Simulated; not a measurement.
System: GaSb, space group F-43m (No. 216).

Starting cell:
```
CELL_PARAMETERS angstrom
0.00000 3.05900 3.05900
3.05900 0.00000 3.05900
3.05900 3.05900 0.00000
ATOMIC_POSITIONS crystal
Ga 0.00000 0.00000 0.00000
Sb 0.75000 0.75000 0.75000
```

Method: deformation of a crystal at fixed volume, lengths along the axis scaled against those across it, fractional coordinates fixed, by plane-wave density functional theory with PAW datasets, free energies less that of the undisturbed cell, pressure positive in compression; scalar-relativistic. Level: PBEsol, no spin polarisation.

wave cutoff 420 eV; k mesh 16×16×16; occupations Gaussian; smearing width 0.15 eV; k shift (0, 0, 0) (mesh steps); start as given; path tetragonal; axis direction (0, 0, 1) (Cartesian unit vector).

What does the calculation give for the energy change and pressure against relative axial ratio? The relative axial ratio takes the values 0.650, 0.707, 0.780, 0.850, 0.920, 0.960, 1.000, 1.050, 1.100, 1.200, 1.300, 1.414, 1.500.

The energy change is 218 meV/atom at relative axial ratio 0.650 and 405 meV/atom at 1.500; the lowest computed point is at relative axial ratio 1.000 (0 meV/atom), in a single well. The pressure goes from −3.126 GPa at relative axial ratio 0.650 to −0.767 GPa at 1.500, not monotonically, with a high of −0.170 GPa at 1.000.

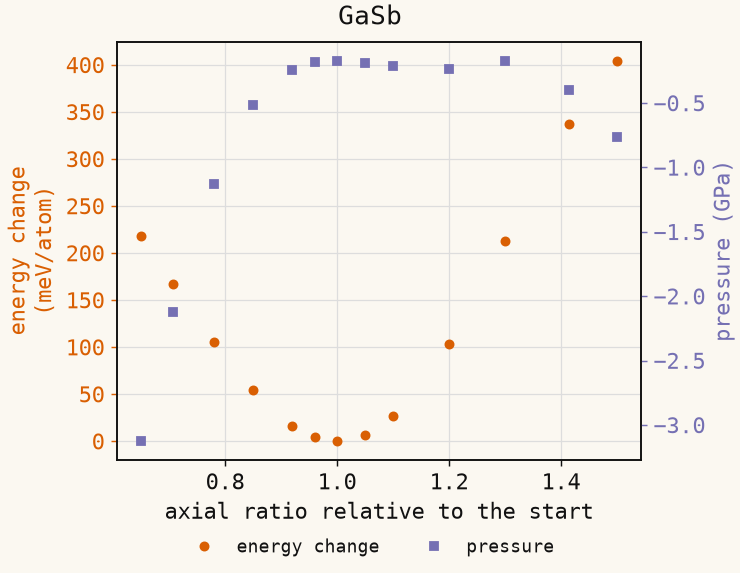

Note: reference crystal is not relaxed.

Time and hardware: 13 of the runs behind this (PBEsol single point; inputs of 2 atoms) took 11 to 45 s of wall time each (median 28 s), on one thread of Intel Xeon at 2.7 GHz. Launch command: `dft run input.yaml --threads 1 --pin off --max-ram 2560MiB --backend cpu --events-out ev --progress --plain --runs-dir out`. The hosts were shared, and the program was a development build.
